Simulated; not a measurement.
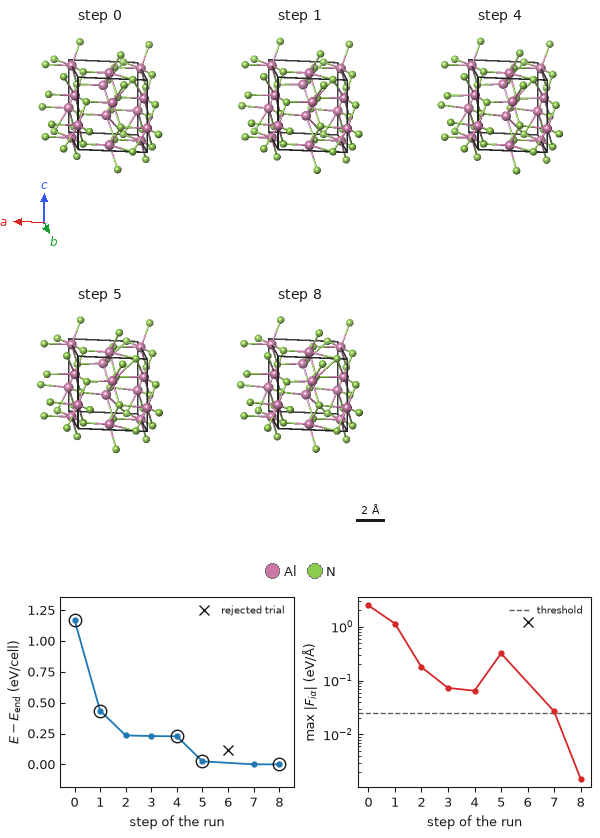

Frames of a relaxation of a defect cell of composition Al$_{6}$N$_{7}$, marked on the history of the run. Style: ball-and-stick. Shown: the cell of the calculation, from a free direction.

Case: N interstitial, charge +0, atoms relaxed at the host's cell.

Method: DFT PBE, scalar-relativistic, plane waves, PAW. Settings: plane-wave cutoff 420 eV; k-point mesh 2 × 2 × 2; occupations gaussian; smearing width 0.01 eV; collinear spin; atoms relaxed in a fixed cell; force threshold 0.025 eV/Å; at most 45 steps.

**Describe the path.**

The atom that moves furthest is an N atom (0.30 Å along −a). By element the largest moves are N 0.30 Å, Al 0.05 Å. The cell stays as it was. Some distances before and after: Al–N 2.323 → 2.504 Å, Al–N 2.090 → 1.913 Å, Al–N 1.915 → 2.015 Å, Al–N 1.915 → 1.864 Å. Bond angles that change, for instance: N–Al–N 59.9° → 70.4°, N–Al–N 168.1° → 177.6°, Al–N–Al 97.0° → 106.2°. After 7 accepted moves (8 points after the start) the energy has fallen by 1.171 eV per cell of the calculation. The largest force component goes from 2.5 to 0.0015 eV/Å. The line search rejected the trial step at point 6 of the run, counted from 0. The program noted that the starting moments weren't kept. From step 0 to 1: N atoms move most (0.08 Å), energy −0.736 eV per cell of the calculation. From step 1 to 4: N atoms move most (0.07 Å), energy −0.208 eV per cell of the calculation. From step 4 to 5: an N atom moves most (0.18 Å), energy −0.203 eV per cell of the calculation. From step 5 to 8: an N atom moves most (0.07 Å), energy −24.3 meV per cell of the calculation.

```
step  E − E(0), meV/atom  largest force component, eV/Å      note
   0                0.00                         2.4777          
   1              -56.60                         1.1421          
   2              -72.06                         0.1775          
   3              -72.44                         0.0731          
   4              -72.62                         0.0648          
   5              -88.22                         0.3193          
   6              -81.08                         1.2393  rejected
   7              -90.07                         0.0269          
   8              -90.08                         0.0015
```

Limits of the set-up: the k-point mesh may be coarse for a cell with partly filled bands; the periodic images lie only 5.0 Å apart, so the values are limited by the cell's size.

The PBE relaxation behind this (13 atoms in its input) needed 9.9 s (wall time) on 4 threads of Arm Neoverse V1, with a peak memory of 0.4 GiB. Launch command: `dft run input.yaml --threads 4 --pin off --max-ram 8192MiB --backend cpu --events-out ev --progress --plain --runs-dir out`. The machine was shared, and the program was a development build.
